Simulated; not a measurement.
This input was run:

```
crystal:
  lattice:
    - [0.0, 2.2015871054, 2.2015871054]
    - [2.2015871054, 0.0, 2.2015871054]
    - [2.2015871054, 2.2015871054, 0.0]
  atoms:
    - { symbol: Al, position: [0.0, 0.0, 0.0] }
    - { symbol: "N", position: [0.75, 0.75, 0.75] }
basis:
  ecutwfc: 420
kpoints:
  mp_grid: { grid: [10, 10, 10] }
hamiltonian:
  xc: pbe
scf:
  occupations: { method: gaussian, width: 0.01 }
  n_extra_bands: 12
output:
  eigenvalues: true
  optics: { e_range: [0, 14], sigma: 0.1, nscf_kmesh: { grid: [14, 14, 14] } }
checkpoint:
  read: start.run
  write: ck
  compress: false
  write_wavefunctions: false
  write_every: 100000
```

Run as:
```bash
dft run input.yaml --threads 1 --pin off --max-ram 3072MiB --backend cpu --events-out ev --progress --plain --runs-dir out
```

What does the optical spectrum look like?

The smallest direct gap is 3.98 eV; Im ε reaches a twentieth of its peak at about 4.2 eV. The most prominent peaks of Im ε lie at 7.9 eV (8.6), 9.7 eV (5.2), 11.1 eV (7.3) and 12.5 eV (6.7). All three diagonal components agree, so the response is isotropic. It doesn't absorb visible light: direct transitions start above 3.2 eV, in the ultraviolet.

Independent particles: no excitons or local fields.

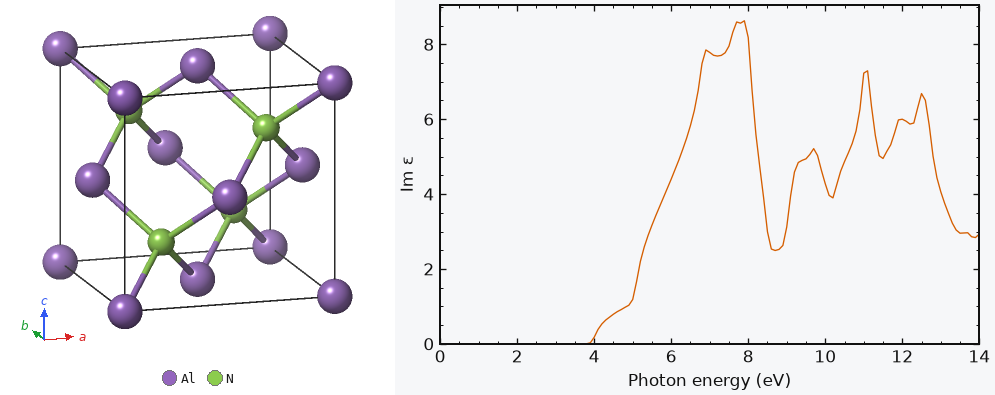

Imaginary part of the dielectric function from interband transitions, 14×14×14 mesh, 0.1 eV broadening. The structure is drawn too.

The PBE single point behind this (2 atoms in its input) took 4.9 s (wall time) on one thread of AMD EPYC 9R45 (Zen 5), with a peak memory of 0.54 GiB. The host was shared with other jobs. The program was a development build.
